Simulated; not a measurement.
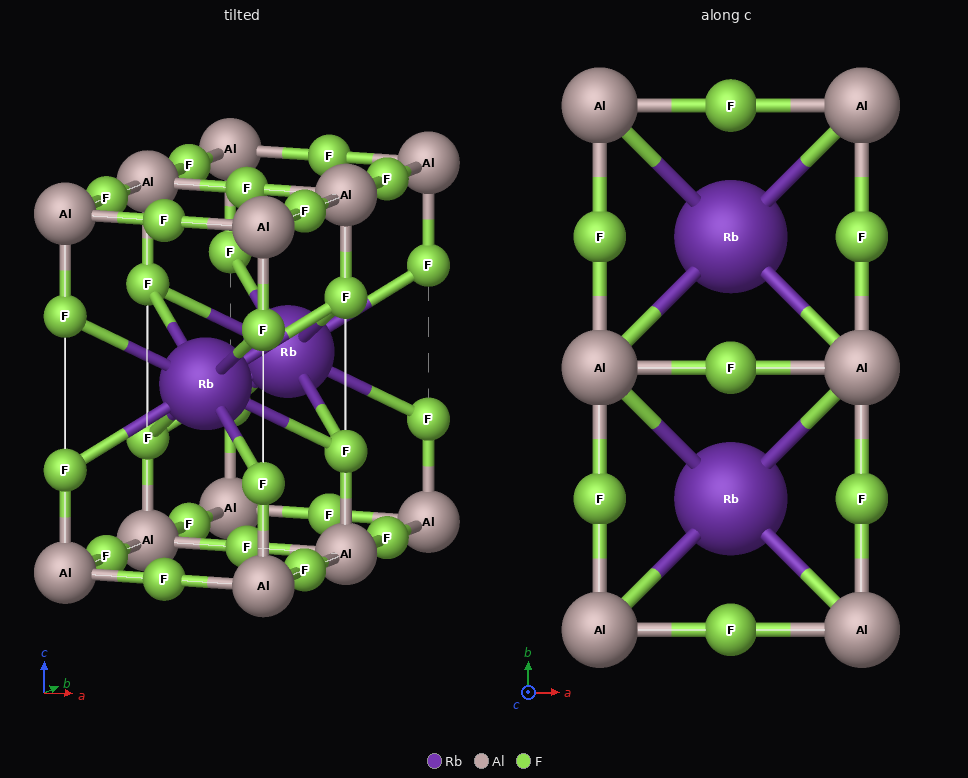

View slightly off an axis and along the c axis, drawn as a ball-and-stick model. The picture spans 1×2×1 cells, one conventional unit cell being drawn with solid lines.

RbAlF4, space group P4/mmm (No. 123), a = 3.66 Å, b = 3.66 Å, c = 6.21 Å, α = 90.00°, β = 90.00°, γ = 90.00°.

All computed values are from DFT PBE, scalar-relativistic, plane waves, PAW. Settings: a kinetic-energy cutoff of 420 eV, 6×6×4 k-mesh, Gaussian smearing of 0.02 eV, no spin polarisation.

> What is the band gap, if any?

An insulator at this level, with a gap of 7.21 eV on the k-mesh (the true edges may lie between mesh points, so the gap can be somewhat smaller).

Starting structure: a structure based on an entry of the Crystallography Open Database. It was relaxed at fixed volume with DFT PBE, scalar-relativistic, plane waves, PAW.

Cost: the PBE fixed-volume relaxation behind this (6 atoms in its input) took 18 s (wall time) on one thread of Arm Neoverse V2, with a peak memory of 0.36 GiB. The host was shared, and the program was a development build.
